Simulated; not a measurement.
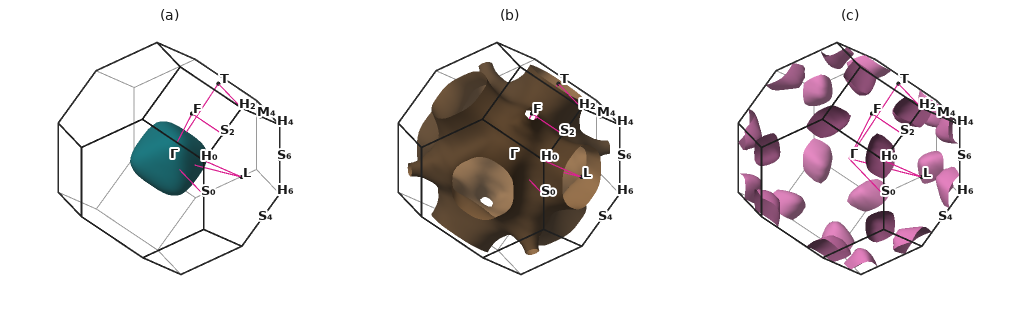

A computed Fermi surface in the first Brillouin zone. Each panel holds one band. The brighter face of a sheet looks towards empty states.

### Which lattice has this zone with these labels?

Rhombohedral.

### What do the sheets look like?

Panel (a): one hole pocket centred at Γ (4.0 % of the zone).
Panel (b): a sheet that is open in all directions, neither an electron nor a hole pocket.
Panel (c): six electron pockets centred at H₀ (each 1.1 % of the zone).
A pocket cut by a face of the zone is counted once with the part on the opposite face.

The surface was computed for Na$_{3}$Hg (space group R-3m, No. 166); other compounds with the same structure and electron count can look alike.

Theory: DFT PBE, spin-orbit coupling, plane waves, PAW; levels and slopes on a k mesh at the converged density. Non-magnetic. With an inversion centre and no moment every band is doubly degenerate; a pair is shown and named once. The levels come from a k mesh of 12×12×12 points. The geometry was not relaxed. The cell comes from a database of computed structures, not from a measurement.

The mesh is coarse (steps of 0.12 Å⁻¹). Necks and pockets thinner than about two mesh steps aren't resolved, so separate pockets may in truth be joined.

Timing: the run behind this (4 atoms in its input) took 7.2 min of wall time on one thread of Arm Neoverse V2, with a peak memory of 1.5 GiB. The command was `dft run input.yaml --threads 1 --pin off --max-ram 3072MiB --backend cpu --events-out ev --progress --plain --runs-dir out`. The host was shared with other jobs. The program was a development build.
